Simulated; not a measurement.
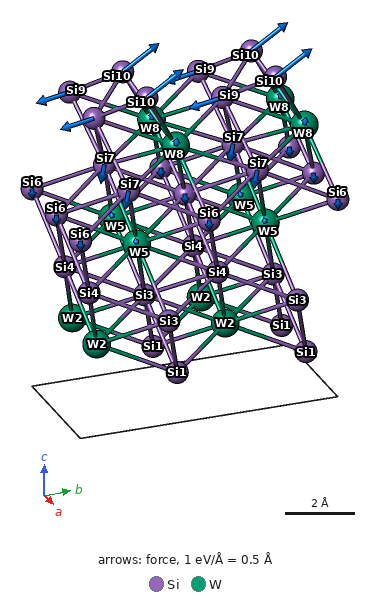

Starting geometry of a slab of composition Si$_{7}$W$_{3}$ (cut from the I4/mmm phase) with the computed forces as blue arrows. Style: ball-and-stick. Shown: the 2 × 2 repeat of the cell, outlined in the plane, without the vacuum, slightly off an axis.

Case: Si put at a hollow W-Si site. The slab is the (1 0 1) face of Si2W with Si on it. 4 atoms are held fixed.

These are results of DFT PBEsol, scalar-relativistic, plane waves, PAW, not measurements. Settings: plane-wave cutoff 420 eV; k-point mesh 10 × 7 × 1; occupations gaussian; smearing width 0.1 eV; no spin polarisation; dipole correction; atoms relaxed in a fixed cell; force threshold 0.03 eV/Å; at most 70 steps.

### Is this structure relaxed? If not, where do the atoms go?

It isn't relaxed: the largest force vector, on Si10, is 2.75 eV/Å. The final displacements follow the starting forces only in part (cosine between the two patterns 0.62). The energy falls by 0.804 eV per cell of the calculation in 9 accepted moves (10 points after the start). The largest force component left free by the constraints goes from 2.2 to 0.0033 eV/Å. The line search rejected the trial step at point 6 of the run, counted from 0. Si10 moves most: 0.94 Å at 71° to the normal (+c side). Largest moves by element: Si 0.94 Å, W 0.01 Å. The lattice vectors keep their values. Some distances before and after: Si9–Si10 3.140 → 2.421 Å, Si9–Si10 (another image) 2.226 → 2.811 Å, Si7–Si10 2.827 → 3.405 Å, W8–Si9 2.575 → 2.693 Å. Among the angles between lasting bonds that change: Si7–Si9–W8 107.9° → 100.8°, W8–Si9–W8 120.2° → 115.5°, W8–Si9–W8 76.9° → 73.0°.

Limits of the set-up: the periodic images lie only 3.2 Å apart, so the values are limited by the cell's size.

The PBEsol relaxation behind this (10 atoms in its input) took 2.5 min on 2 threads of AMD EPYC 9R45 (Zen 5), with a peak memory of 0.9 GiB. Command: `dft run input.yaml --threads 2 --pin off --max-ram 5120MiB --backend cpu --events-out ev --progress --plain --runs-dir out`. The host was shared with other jobs. The program was a development build.
